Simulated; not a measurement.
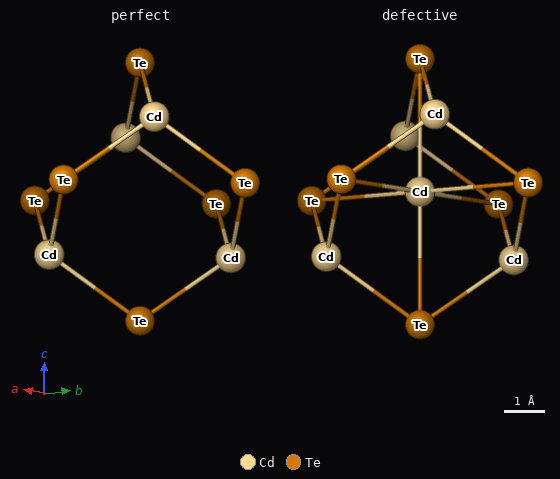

Left: perfect CdTe. Right: the same region with one point defect, after relaxing the atoms in a supercell of 32 sites. Style: ball-and-stick. Shown: the atoms within 3.8 Å of one point, from a free direction.

Level of theory: DFT PBE, scalar-relativistic, plane waves, PAW. (plane-wave cutoff 420 eV; k-point mesh 2 × 2 × 2; occupations gaussian; smearing width 0.01 eV; mesh shifted by (0.5, 0.5, 0.5); no spin polarisation) The cell is small and the k-mesh coarse, so the numbers are rough. The axes drawn are those of the host's conventional cell.

> Which defect is it?

An extra cadmium atom is put between the host's atoms (an interstitial).

The charge state of the cell is 0.

> What does the relaxation do around it?

The Cd atom starts with 4 Cd at 2.87 Å, 6 Te at 3.31 Å around its place and ends with 4 Cd at 2.96 Å, 6 Te at 3.41 Å. Of the host's atoms, a tellurium atom moves furthest from its site, by 0.10 Å. Relaxing the atoms from the host's sites lowers the energy by 0.26 eV. At a tolerance of 0.02 Å the relaxed supercell has space group I-43m.

Wall-clock times, where recorded: PBE single point (32 atoms), 12 s on 4 threads of Intel Xeon 6975P-C (Granite Rapids); PBE relaxation (33 atoms), 2 min on 4 threads of Intel Xeon Platinum 8259CL (Skylake/Cascade Lake). This isn't a like-for-like benchmark. The machines were shared, and the program was a development build.
